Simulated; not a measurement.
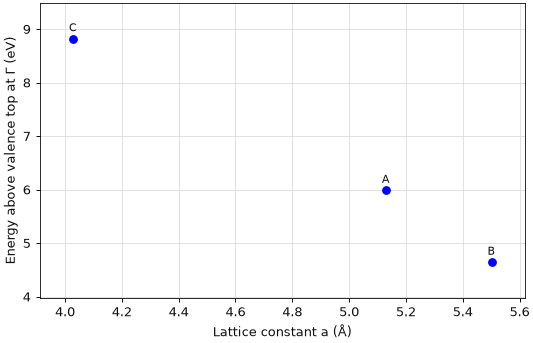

Lowest conduction level at Γ, counted from the valence-band top at Γ, for three rocksalt crystals against the lattice constant, each in its database cell. All by LAPW with LDA, without spin-orbit coupling, no moments; potentials: all-electron LAPW.

Question: Which letter is which compound? They are LiF, LiCl and LiBr.

Answer: A is LiCl; B is LiBr; C is LiF.

Question: How does the value at Γ change from F to Br?

Answer: LiF 8.82, LiCl 5.99 and LiBr 4.64 eV: it falls at each step to the heavier element.

| compound | a (Å) | k mesh | Γ (eV) |
| --- | --- | --- | --- |
| LiF | 4.028 | 10×10×10 | 8.82 |
| LiCl | 5.130 | 9×9×9 | 5.99 |
| LiBr | 5.501 | 8×8×8 | 4.64 |

LDA, GGA and most meta-GGA functionals understate gaps. LiBr: spin-orbit coupling is left out, which matters for Br.

Timing: 3 timed runs behind this (inputs of 2 atoms) needed 2.8 to 8 s of wall time each, on one thread of Arm Neoverse V1 or Arm Neoverse V2 (where recorded). Some hosts were shared with other jobs. The program was a development build.
